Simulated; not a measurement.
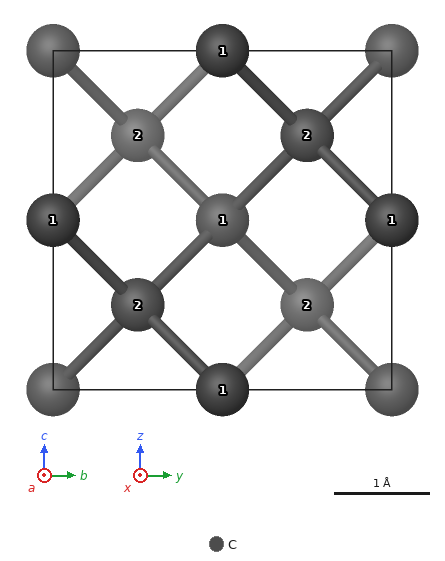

A scan of a crystal of C (Fd-3m): the ratio of the cell's length along z to its lengths across, counted as 1 for the reference, is changed at fixed volume (a tetragonal or Bain path), with the atoms kept at their fractional coordinates. x, y and z are the Cartesian axes of the input. The picture shows the reference cell. The picture is a ball-and-stick view of the conventional cell (4 times the calculation's cell), seen along the a axis. Lengths and directions refer to the drawn axes.

Method: DFT PBEsol, scalar-relativistic, plane waves, PAW. Settings: plane-wave cutoff 420 eV; k-point mesh 12 × 12 × 12; occupations gaussian; smearing width 0.05 eV; no spin polarisation. Energies (free energies at the smearing named) are counted from the cell as listed in its source, which wasn't relaxed.

Input file:
```yaml
crystal:
  lattice:
    - [0.0, 1.7834, 1.7834]
    - [1.7834, 0.0, 1.7834]
    - [1.7834, 1.7834, 0.0]
  atoms:
    - { symbol: C, position: [0.5, 0.5, 0.5] }
    - { symbol: C, position: [0.75, 0.75, 0.75] }
basis:
  ecutwfc: 420
kpoints:
  mp_grid: { grid: [12, 12, 12] }
hamiltonian:
  xc: pbesol
scf:
  occupations: { method: gaussian, width: 0.05 }
output:
  forces: true
  stress: true
  eigenvalues: true
```

Predict the energy profile (the relative ratio: 0.650, 0.707, 0.780, 0.850, 0.920, 0.960, 1.000, 1.050, 1.100, 1.200, 1.300, 1.414, 1.500).

```
axial ratio over its reference value  E − E(ref) (meV/atom)
                               0.650                   1318
                               0.707                    949
                               0.780                    548
                               0.850                    254
                               0.920                     71
                               0.960                     18
                               1.000                      0
                               1.050                     27
                               1.100                    105
                               1.200                    403
                               1.300                    869
                               1.414                   1561
                               1.500                   2109
```

Of the computed points the lowest is at the relative ratio 1.00, 0 meV/atom. The unrelaxed reference is under a pressure of −4.8 GPa. The distortion takes the space group from Fd-3m to I4_1/amd. At the relative ratio 1.50 the cell of the drawing goes a 3.567 → 3.116 Å, b 3.567 → 3.116 Å, c 3.567 → 4.674 Å. The band gap on the mesh, 4.04 eV in the reference, closes at 0.65, 0.707, 0.78, 1.414, 1.50.

Run times: 13 of the runs behind this (PBEsol single point; inputs of 2 atoms) needed 0.37 to 1.5 s of wall time each (median 0.66 s), on one thread (processor not recorded). The program was a development build.
